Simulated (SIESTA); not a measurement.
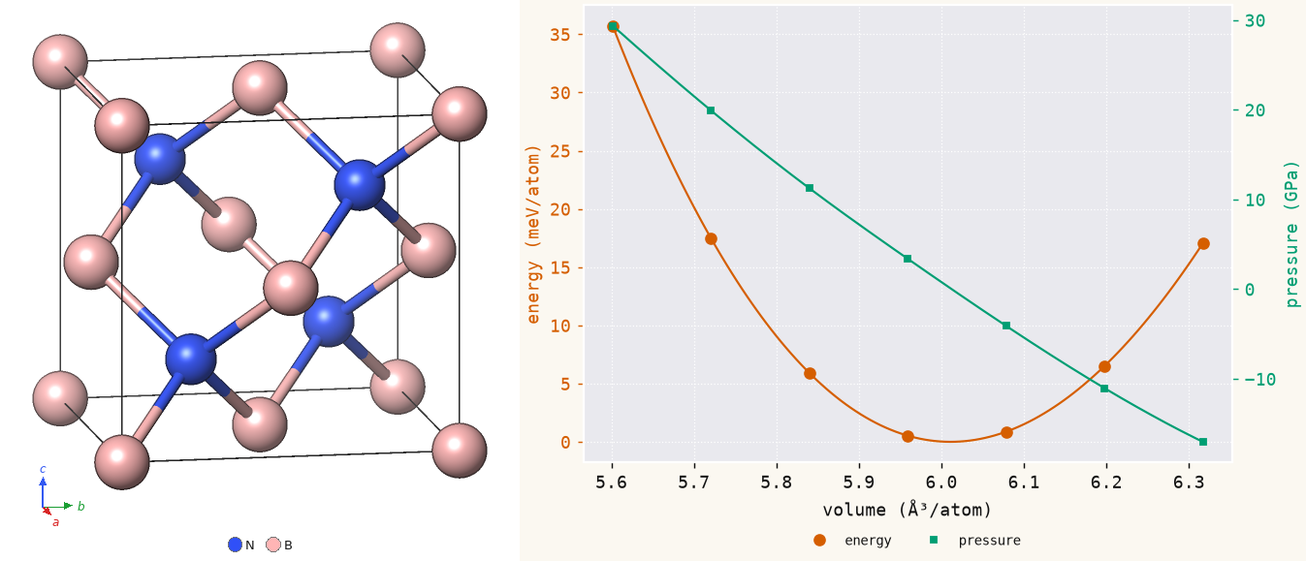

The figure shows the energy and pressure against volume for BN, space group F-43m (No. 216). The conventional cell is drawn beside the plot.

Cell as given: a = 2.564 Å, b = 2.564 Å, c = 2.564 Å, α = 60.00°, β = 60.00°, γ = 60.00°; 2 atoms.

Calculation (SIESTA 5.4.2): DFT in numerical atomic orbitals with pseudopotentials, no spin polarisation; energies at scaled volumes of the given cell, shape and fractions fixed, counted from the fit's minimum, third-order Birch-Murnaghan fit. Level: PBE.

- k mesh: 13×13×13
- occupations: Fermi–Dirac
- smearing width: 0.05 eV
- potentials: PseudoDojo 0.4 standard NC
- program settings: basis DZP, mesh cutoff 800 Ry

The numbers behind the figure:

| volume (Å³/atom) | energy (meV/atom) | pressure (GPa) |
| --- | --- | --- |
| 5.6017 | 35.73 | 29.37 |
| 5.7209 | 17.46 | 19.91 |
| 5.8401 | 5.93 | 11.24 |
| 5.9593 | 0.54 | 3.38 |
| 6.0785 | 0.84 | −4.10 |
| 6.1977 | 6.53 | −11.04 |
| 6.3168 | 17.02 | −17.02 |

Run time: the PBE equation of state behind this (2 atoms in its input) needed 12 min on one thread of Arm Neoverse V1. The host was shared with other jobs.
